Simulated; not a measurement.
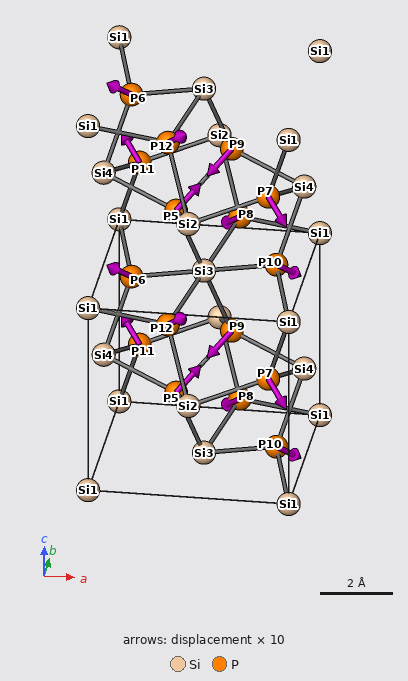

This is a relaxation of a crystal of SiP₂ (set up in Pa-3) (coarse preliminary run). The starting structure is drawn; purple arrows show the displacements (the part carried along by the change of the cell is left out), 10 times their true length.

A ball-and-stick model of the cell of the calculation, repeated 1 × 1 × 2 with one cell outlined, seen from a free direction.

Method: DFT PBE, scalar-relativistic, plane waves, PAW. (plane-wave cutoff 420 eV; k-point mesh 4 × 4 × 4; occupations gaussian; smearing width 0.1 eV; no spin polarisation; cell and atoms relaxed; force threshold 0.04 eV/Å; at most 70 steps)

Question: Atoms of which element are displaced furthest, and by how much?

Answer: Phosphorus: up to 0.11 Å, against 0.00 Å for silicon.

Question: What happened in the run?

Answer: The largest moves relative to the cell, 0.11 Å, are those of 8 atoms (P5, P6, P7, P8 and others). P9 goes along [−1 −1 −1]. Si stays in place. The drawn cell changes as follows: a = b = c 5.682 → 5.744 Å (+1.1 %); the volume changes by +3.3 %. Some distances before and after: P5–P9 2.362 → 2.173 Å, Si1–P10 2.365 → 2.414 Å. Bond angles that change, for instance: Si1–P12–P8 101.2° → 103.7°. The space group stays Pa-3 (No. 205). Over 3 accepted moves (4 points after the start) the energy falls by 0.789 eV per cell of the calculation. Largest force component: 0.88 eV/Å at the start, 0.01 eV/Å at the end. Pressure: 2.22 GPa at the start and −0.09 GPa at the end. At 1 point the geometry stayed and the basis and grid were re-selected for the new cell (energy shift of 1.2 meV per cell of the calculation at most each time).

Time and hardware: the PBE cell relaxation behind this (12 atoms in its input) needed 16 s of wall time on one thread of Intel Xeon 6975P-C (Granite Rapids), with a peak memory of 0.44 GiB. Command: `dft run input.yaml --threads 1 --pin off --max-ram 2560MiB --backend cpu --events-out ev --progress --plain --runs-dir out`. The host was shared, and the program was a development build.
